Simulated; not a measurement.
## Electronic structure of AlN in real space

```cif
data_structure
_symmetry_space_group_name_H-M 'P 1'
_symmetry_Int_Tables_number 1
_cell_length_a 3.1822
_cell_length_b 5.1007
_cell_length_c 3.1822
_cell_angle_alpha 90.000
_cell_angle_beta 120.000
_cell_angle_gamma 90.000
_cell_volume 44.73
loop_
_atom_site_label
_atom_site_type_symbol
_atom_site_fract_x
_atom_site_fract_y
_atom_site_fract_z
_atom_site_occupancy
Al1 Al 0.33333 0.00173 0.69478 1
Al2 Al 0.66667 0.50173 0.30522 1
N1 N 0.33333 0.38327 0.64180 1
N2 N 0.66667 0.88327 0.35820 1
```

Space group P2₁; changed on purpose from its base cell (mode 4 frozen in at -0.088 Å, equal normal strain along x, y and z +0.0167); not relaxed (largest force 0.5 eV/Å); computed pressure about −9 GPa in this cell; PAW files of the earlier set (soft_1).

Method: DFT PBE, scalar-relativistic, plane waves, PAW.

Core electrons are frozen (PAW), and the valence fields are smoothed inside the atomic spheres.

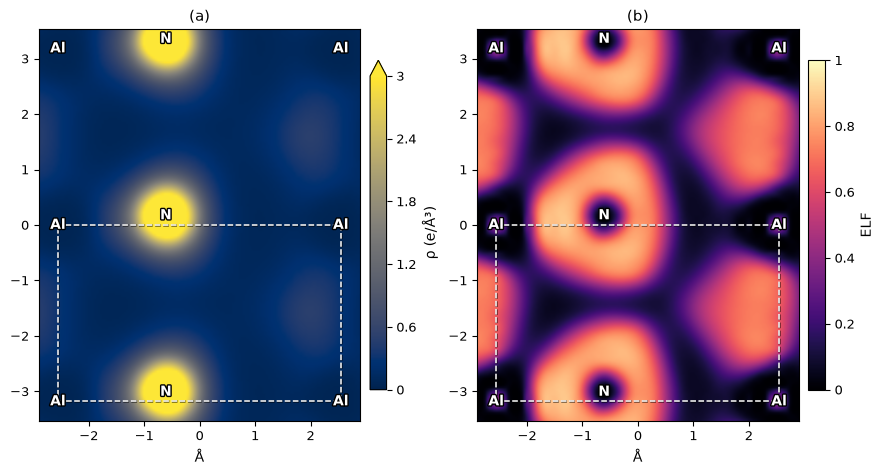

Figure 1. (a) valence electron density; (b) electron localisation function on the (100) plane of the conventional cell.

Question: What do the fields say about this system?

Answer: The plane passes through Al and N nuclei.
Atoms just off the plane (Al, 0.9 Å away and N, 0.9 Å away) can leave unmarked features too.
Al–N (1.95 Å): ρ at the midpoint is about 0.62 e/Å³; the ELF peaks at about 0.90 in the valence shell of N, 0.8 Å from its nucleus, and is about 0.85 at the midpoint.
Between the atoms the lowest density in this plane is 0.07 e/Å³.

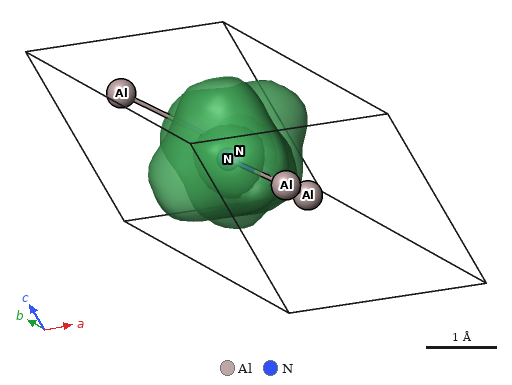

Figure 2. Isosurface of the ELF at 0.75 (green), seen at an oblique angle. Core shells and regions of very low density are left out. Sticks mark near contacts.

Question: Describe the localisation domains.

Answer: The surface consists of two regions on N in which the atom's valence shell and bonds are merged, counted in one cell of 4 atoms. Regions shared between cells count once. Profiles from the grid: Al–N (1.93 Å): the ELF peaks at about 0.90 between the atoms; a polar covalent bond.

Question: Does the calculation give a band gap?

Answer: It is gapped, with a Kohn–Sham gap of 3.5 eV on the k-point mesh, an upper bound to the gap of this method.

Run time: a run of the PBE single point behind this (4 atoms in its input) took 20 s of wall time on one thread of Intel Xeon Platinum 8259CL (Skylake/Cascade Lake), with a peak memory of 0.44 GiB. Launch command: `dft run input.yaml --threads 1 --pin off --max-ram 2048MiB --backend cpu --events-out ev --progress --plain --runs-dir out`. The host was shared with other jobs. The program was a development build.
